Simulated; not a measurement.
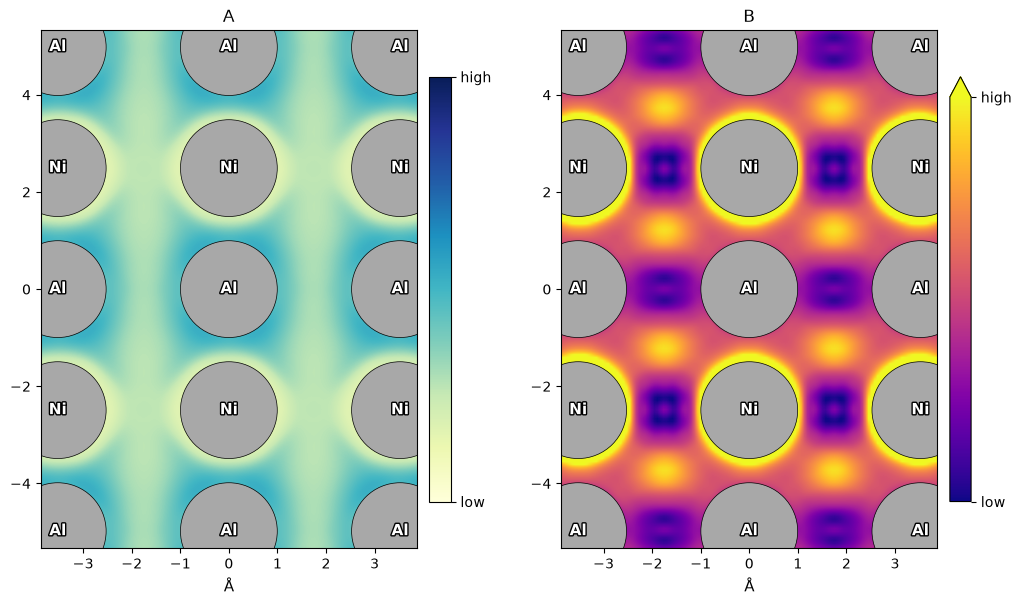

AlNi₃: 2 fields on the (101) plane of the conventional cell, with unlabelled colour scales. Grey discs cover the atomic cores.

Space group Pm-3m; a cell that goes back to a database of computed crystals (as listed there, or changed since), not necessarily the ambient phase; computed pressure about 7 GPa in this cell; spin-polarised.

Method: DFT, PBE, PAW with the program's default frozen-core files, scalar-relativistic.

Input

```
crystal:
  lattice:
    - [3.5230547267, 0.0, 0.0]
    - [0.0, 3.5230547267, 0.0]
    - [0.0, 0.0, 3.5230547267]
  atoms:
    - { symbol: Al, position: [0.0, 0.0, 0.0] }
    - { symbol: Ni, position: [0.0, 0.5, 0.5], spin: 1.5 }
    - { symbol: Ni, position: [0.5, 0.0, 0.5], spin: 1.5 }
    - { symbol: Ni, position: [0.5, 0.5, 0.0], spin: 1.5 }
magnetization:
  spin_polarized: true
kpoints:
  mp_grid: { grid: [10, 10, 10] }
scf:
  occupations: { method: fermi_dirac, width: 0.03 }
  lower_state_search: "off"
hamiltonian:
  xc: pbe
  pseudopotentials: { kind: paw }
output:
  forces: true
  stress: true
  eigenvalues: true
  populations: true
  write_density: true
  write_potential: true
  elf: true
  volumetric_format: npy
```

Command:

```sh
dft run input.yaml --threads 2 --pin off --max-ram 6144MiB --backend cpu --events-out ev --progress --plain --runs-dir out
```

Below, planes, directions and counts refer to the conventional cell (a = 3.52 Å, b = 3.52 Å, c = 3.52 Å, α = 90.00°, β = 90.00°, γ = 90.00°).

Question: The panels show electron localisation function and valence pseudo-density in some order. Assign them.

Answer: Panel A: electron localisation function. Panel B: valence pseudo-density. From the grid: Al–Ni (2.49 Å): ρ is about 0.3 e/Å³ halfway; the ELF is about 0.35 at the midpoint.

The run behind this (4 atoms in its input) took 8.4 s of wall time on 2 threads of AMD EPYC 7R43 (Zen 3), with a peak memory of 0.47 GiB. The host was shared, so the time is rough. The program was a development build.
